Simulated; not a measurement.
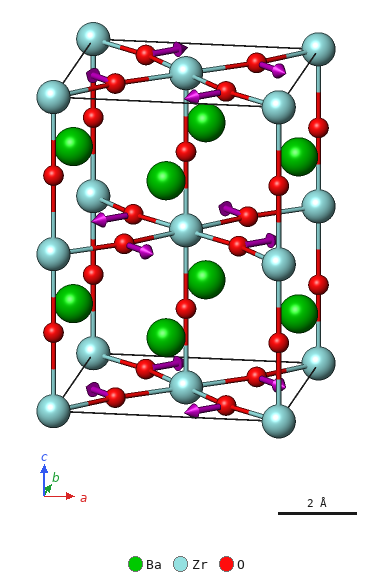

Normal modes of crystalline BaZrO3, space group I4/mcm (No. 140), at the zone centre. The optical levels lie at 26 (×2), 101 (×2), 104 (×3), 109, 113, 190 (×2), 193, 193 (×2), 202, 300, 301 (×2), 354 (×2), 357, 490 (×2), 494, 532, 533, 788 cm⁻¹. One mode is drawn. The purple arrows give the relative displacements of the atoms. The picture is a ball-and-stick view of the conventional cell (2 times the calculation's cell), seen slightly off an axis. Lengths and directions refer to the drawn axes. Only the shorter bonds are drawn.

Theory: DFT PBEsol, scalar-relativistic, plane waves, PAW. Settings: plane-wave cutoff 420 eV; k-point mesh 6 × 6 × 6; occupations gaussian; smearing width 0.05 eV; no spin polarisation.

Frequencies are those without the non-analytic (LO–TO) term.

Q: Which of these frequencies is the drawn mode's?

A: The level at 109 cm⁻¹. This is the A₁g mode, optical level 4 of 18, counted from below, Raman-active by symmetry. The Ba and Zr and O (4a) atoms stay at rest; atoms of one kind move against one another, with no net shift of their sublattice.

The PBEsol phonon run behind this took 3.6 min (wall time) on 2 threads of Arm Neoverse V1, with a peak memory of 0.88 GiB. Launch command: `dft run input.yaml --threads 2 --pin off --max-ram 5120MiB --backend cpu --events-out ev --progress --plain --runs-dir out`. The host was shared, so the time is rough. The program was a development build.
